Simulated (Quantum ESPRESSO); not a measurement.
## FeNi: 7 runs along one coordinate

System: FeNi (P4/mmm, 2 atoms in the cell).
Method: Kohn-Sham DFT of a periodic cell, LDA, GBRV 1.5 LDA, spin-polarised (Quantum ESPRESSO 7.5).

The 7 runs differ only in the geometry, by an even scaling of the cell at fixed fractional positions. The structure derives from an entry of the Crystallography Open Database.

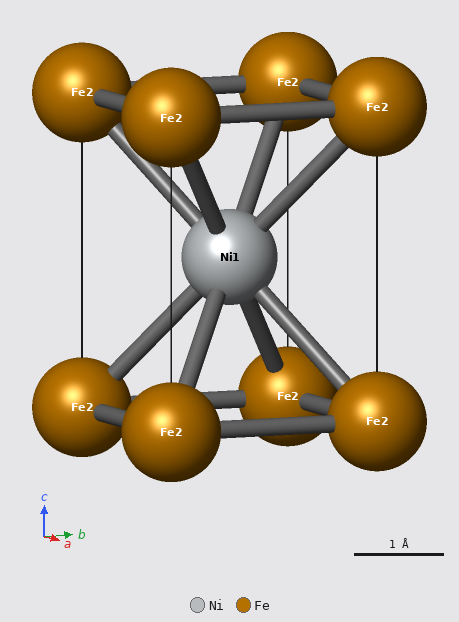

Figure 1. The structure of run 4 (ball-and-stick view of the cell of the calculation, seen slightly off an axis; atoms are numbered from 1 in the order of the input). An atom can appear more than once, as a periodic image.

**Input of run 4**
```
&CONTROL
  calculation = 'scf'
  prefix = 'pwscf'
  outdir = './tmp'
  pseudo_dir = './pseudo'
  tprnfor = .true.
  tstress = .true.
  disk_io = 'nowf'
/
&SYSTEM
  ibrav = 0
  nat = 2
  ntyp = 2
  ecutwfc = 56
  ecutrho = 448
  nbnd = 28
  occupations = 'smearing'
  smearing = 'fd'
  degauss = 0.00367493
  nspin = 2
  starting_magnetization(1) = 0.0556
  starting_magnetization(2) = 0.1875
/
&ELECTRONS
  conv_thr = 4d-10
  electron_maxstep = 120
  mixing_beta = 0.3
/
ATOMIC_SPECIES
Ni    58.6934 ni_lda_v1.4.uspp.F.UPF
Fe    55.8450 fe_lda_v1.5.uspp.F.UPF
CELL_PARAMETERS angstrom
   2.5330000000    0.0000000000    0.0000000000
   0.0000000000    2.5330000000    0.0000000000
   0.0000000000    0.0000000000    3.5820000000
ATOMIC_POSITIONS crystal
Ni     0.5000000000    0.5000000000    0.5000000000
Fe     0.0000000000    0.0000000000    0.0000000000
K_POINTS automatic
10 10 8 0 0 0
```

Command:
```bash
OMP_NUM_THREADS=1 mpirun -n 2 pw.x -nk 2 -in pw.in > pw.out
```

Run 3 differs from it as follows:
```diff
-   2.5330000000    0.0000000000    0.0000000000
-   0.0000000000    2.5330000000    0.0000000000
-   0.0000000000    0.0000000000    3.5820000000
+   2.5159994878    0.0000000000    0.0000000000
+   0.0000000000    2.5159994878    0.0000000000
+   0.0000000000    0.0000000000    3.5579590072
```

**Results, with one run withheld**

```tsv
run	volume per atom (Å³)	free energy per atom, from the lowest run given (meV)	pressure (GPa)
1	10.802	0.00	−8.03
2	11.032	14.21	−12.09
3	11.261	?	?
4	11.491	58.58	−18.92
5	11.721	87.49	−21.67
6	11.951	120.05	−24.02
7	12.181	155.78	−26.07
```

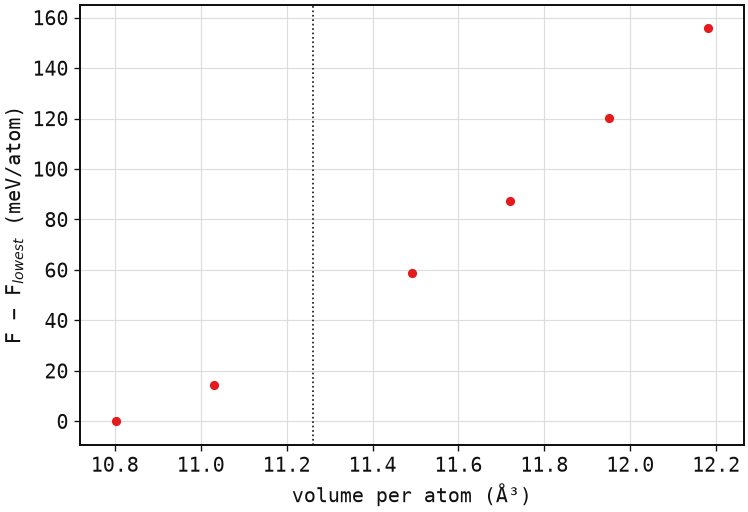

Figure 2. Free energy per atom of the runs given; the dotted line marks run 3.

What should run 3 give?

A cubic polynomial in V^(−2/3) (the Birch–Murnaghan form), fitted to the 6 runs given, misses them by at most 0.01 meV per atom. With x = V^(−2/3) − 0.19614 Å⁻², it reads F = 61.059 − 10437 x + 3.7209e+05 x² + 1.277e+06 x³ (meV per atom). At run 3 it gives 33.92 meV per atom, and the run itself gives 33.94. The slope of the fit gives a pressure −dF/dV of −15.56 GPa there, and the run prints −15.71 GPa. The two needn't agree exactly: the fit is approximate, and the printed stress carries an error of its own. The fit has no minimum inside this range.

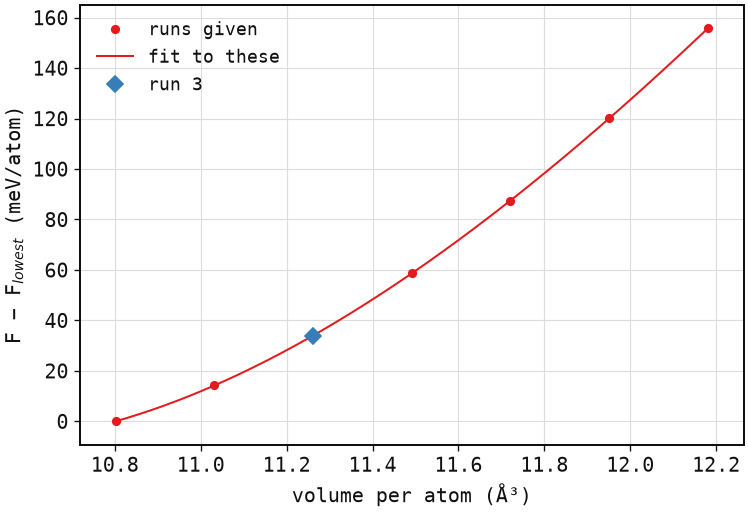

Figure 3. The fit and the withheld run.

**Some lines of the output (run 3)**
```
[...]
     total energy              =    -593.50992187 Ry
     total energy              =    -593.50914102 Ry
     total energy              =    -593.50954367 Ry
     total energy              =    -593.50954485 Ry
     total energy              =    -593.50954156 Ry
     total energy              =    -593.50954733 Ry
     total energy              =    -593.50954740 Ry
     total energy              =    -593.50954741 Ry
     total energy              =    -593.50954742 Ry
     the Fermi energy is    17.5078 ev
!    total energy              =    -593.50954742 Ry
     The total energy is F=E-TS. E is the sum of the following terms:
     Computing stress (Cartesian axis) and pressure
          total   stress  (Ry/bohr**3)                   (kbar)     P=     -157.07
```

Timing: 7 timed runs behind this (LDA single point; inputs of 2 atoms) needed 48 to 64 s of wall time each (median 57 s), on 2 MPI ranks of Arm Neoverse V2. The hosts were shared with other jobs, which can slow a run.
